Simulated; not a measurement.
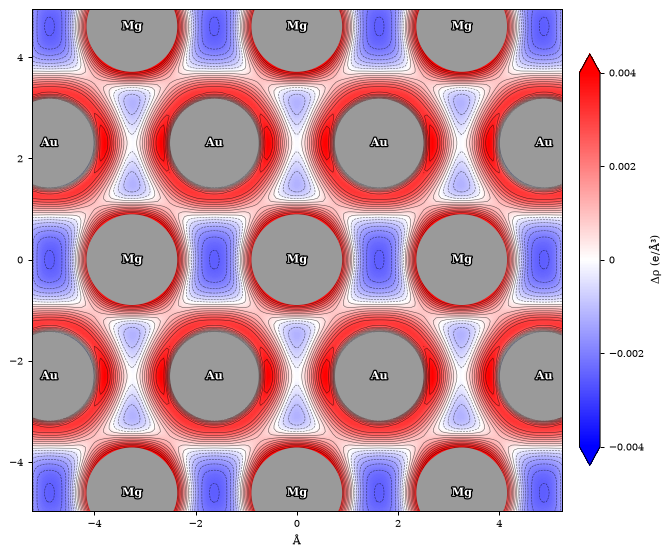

MgAu: difference of two self-consistent densities at the same geometry, ρ(LDA) − ρ(PBE), on the (101̄) plane of the conventional cell. Grey discs cover the cores, where the PAW densities can't be compared. Cores are masked to 0.9 Å (Mg) and 0.9 Å (Au).

Space group Pm-3m. Spin-orbit coupling, left out here, splits and shifts the levels of such heavy elements, by tenths of an eV up to several eV.

Both runs: unnamed code, scalar-relativistic, plane waves and PAW, same cutoff, k-points and PAW files (made with PBE).

**How does the change of level move the electrons?**

Against PBE, and outside the masked cores, the largest gain, 0.004 e/Å³, lies 1.1 Å from a gold nucleus, and the largest loss, 0.003 e/Å³, lies 1.6 Å from a magnesium nucleus and 2.3 Å from a gold one.
- Bader charges are Mg +1.57 and Au −1.57 e with PBE and Mg +1.54 and Au −1.54 e with LDA. Among metals such charges hang on how the charge between the atoms is shared out.
- At this volume the pressure is 4 GPa with PBE and −4 GPa with LDA.

Run times: 7.8 s (LDA) and 8.1 s (base cell), on 1 thread of Arm Neoverse V2, with other jobs on the host.
